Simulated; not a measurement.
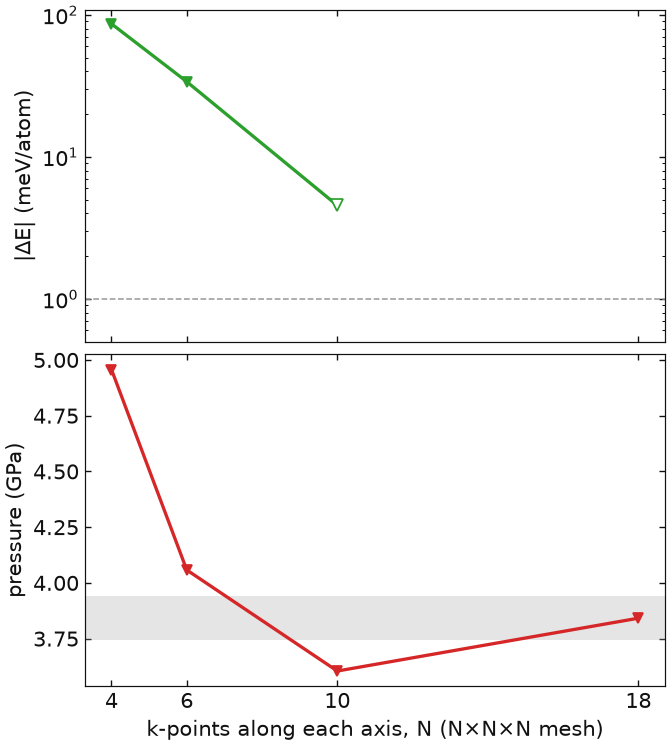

One cell, run at 4 values of the k-point mesh.
- system: ZrOs (Pm-3m, 2 atoms in the cell)
- method: DFT, PBE, PAW with the program's default frozen-core files, scalar-relativistic; cutoff 420 eV, Fermi–Dirac smearing of 0.03 eV
ΔE is the free energy less its value at the densest setting, 18×18×18.
Dashed lines or grey bands mark the tolerance: 1 meV/atom and 0.1 GPa.
On logarithmic panels, open markers lie below the reference value and filled ones above.

Q: What is enough for the free energy to 1 meV/atom?

A: The free energy at the last setting but one, 10×10×10, is still more than 1 meV/atom from the densest setting's value, so the scan doesn't show it converged. It is off by 86 meV/atom at 4×4×4, 34 meV/atom at 6×6×6 and 4.6 meV/atom at 10×10×10.

Q: How does the pressure behave (tolerance 0.1 GPa)?

A: The pressure at the last setting but one, 10×10×10, is still more than 0.1 GPa from the densest setting's value, so the scan doesn't show it converged. It is 4.96 GPa at 4×4×4, 4.06 GPa at 6×6×6, 3.60 GPa at 10×10×10 and 3.84 GPa at 18×18×18.

Timing: 4 timed runs behind this (inputs of 2 atoms) took 2.6 to 8.6 s of wall time each, on one thread of Arm Neoverse V2. Launch command: `dft run input.yaml --threads 1 --pin off --max-ram 2048MiB --backend cpu --events-out ev --progress --plain --runs-dir out`. The hosts were shared with other jobs. The program was a development build.
